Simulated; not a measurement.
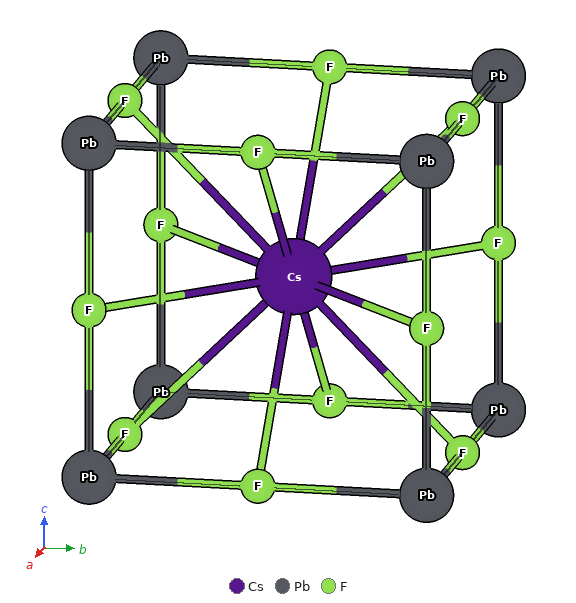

An orthographic ball-and-stick view of the structure, slightly off an axis. The simulation cell is outlined; an atom on or near a face, edge or corner is repeated at each equivalent position.

```xyz
5
Lattice="4.9054 0.0000 0.0000 0.0000 4.9054 0.0000 0.0000 0.0000 4.9054" Properties=species:S:1:pos:R:3 pbc="T T T"
Cs    2.4527    2.4527    2.4527
Pb    0.0000    0.0000    0.0000
F     2.4527    0.0000    0.0000
F     0.0000    2.4527    0.0000
F     0.0000    0.0000    2.4527
```

Method used: DFT PBE, scalar-relativistic, plane waves, PAW. It ran with 420 eV cutoff, a 6×6×6 k-point grid, Gaussian smearing of 0.02 eV, no spin polarisation.

Give the Bader charge of each element.

Cs +0.91 e; Pb +1.53 e; F -0.81 e.

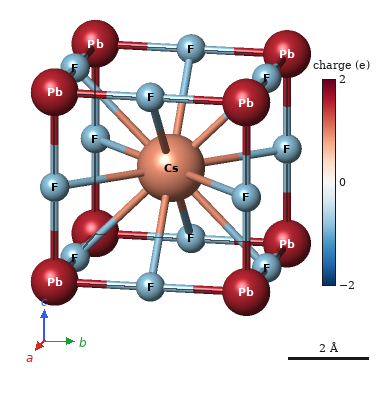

The atoms coloured by those charges.

The initial geometry was a structure as deposited in the Crystallography Open Database. Earlier steps of the study may have refined or changed the cell and positions. The program was used for an electronic-structure calculation on it.

The PBE single point behind this (5 atoms in its input) took 42 s (wall time) on one thread of Arm Neoverse V1. Launch command: `dft run input.yaml --threads 1 --pin off --max-ram 2560MiB --backend cpu --events-out ev --progress --plain --runs-dir out`. The host was shared, and the program was a development build.
